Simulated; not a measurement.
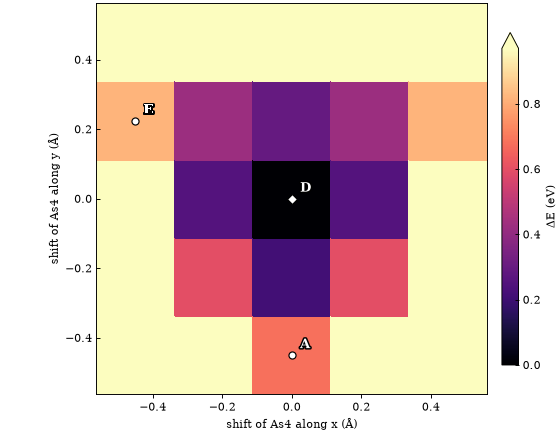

Ga2AsP (R3m, No. 160; 4 atoms in the cell). 
- Atom As4 is moved over a plane while all other atoms and the cell stay fixed (its periodic images move with it) (x along [0 1 0], y along [2 1 0], z along [0 0 −1] of the conventional cell).
- Coordinates scanned: (1) shift of As4 along x; (2) shift of As4 along y.
- The scan uses a 5 × 5 grid; 15 points were computed and 10 follow by symmetry.
- Points are written as (first, second).
- All energies are given in eV per cell relative to the lowest grid point.
- The reference cell is the one listed in the database, not relaxed at this level. The k-mesh is coarse, so small energy differences aren't converged.
- All numbers below come from DFT LDA, scalar-relativistic, plane waves, PAW. Settings: cutoff 420 eV, k-mesh 6×6×6 (coarse), gaussian smearing 0.05 eV, no spin polarisation.

Drawn: one coloured cell a grid point, one colour for all values above the top of the scale, lettered points.

### Is D the lowest point of the computed grid?

Yes. D, at (0.000 Å, 0.000 Å), has the lowest energy of the grid.

### Rank the lettered points by energy, lowest first.

D (0.00 eV), A (0.68 eV), E (0.82 eV).
